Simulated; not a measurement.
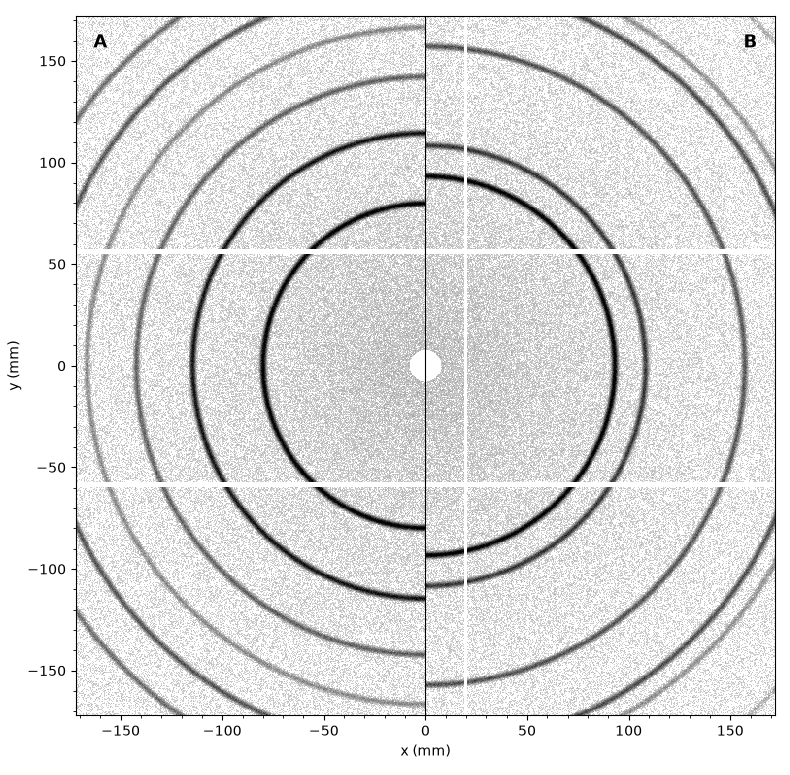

Simulated X-ray powder rings on a flat area detector normal to the beam: λ = 0.4959 Å, sample-to-detector distance 420 mm, axes in mm from the beam centre, beam polarised horizontally, for a fine-grained powder without texture. Kinematic intensities with B = 0.8 Å² for all atoms, without absorption; brightness goes as intensity to the power 0.4, clipped at the top, with counting noise. Reflections closer than the ring width show as one ring. The left and right halves show two different samples, each scaled to its strongest ring.

Structure 1:
```
Pt
1.0
     3.93952    0.00000    0.00000
     0.00000    3.93952    0.00000
     0.00000    0.00000    3.93952
Pt
4
Direct
  0.00000 0.00000 0.00000
  0.00000 0.50000 0.50000
  0.50000 0.00000 0.50000
  0.50000 0.50000 0.00000
```

Structure 2:
```
Pt
1.0
     2.64293    0.00000    0.00000
     0.00000    2.64293    0.00000
     0.00000    0.00000    2.64293
Pt
1
Direct
  0.00000 0.00000 0.00000
```

Origins: 1, coordinates from a relaxation with DFT, r2SCAN, plane waves (500 eV) with PAW, scalar-relativistic; 2, the input geometry of an electronic-structure calculation (not necessarily at equilibrium); the starting structure was generated, so it need not be a known form of this composition.

### Which structure gives which half?

Half A is structure 2 (Pt): 100 at 79.9 mm (d = 2.64 Å), 110 at 114.5 mm (d = 1.869 Å), 111 at 142.2 mm (d = 1.526 Å), 200 at 166.5 mm (d = 1.321 Å).
Half B is structure 1 (Pt): 111 at 93.2 mm (d = 2.27 Å), 200 at 108.3 mm (d = 1.970 Å), 220 at 157.1 mm (d = 1.393 Å).

Of two timed runs behind this, the shorter needed 2.2 s of wall time and the longer 21 s, on 2 to 4 threads (processor not recorded). Among them: r2SCAN relaxation, 21 s on 4 threads. The program was a development build.
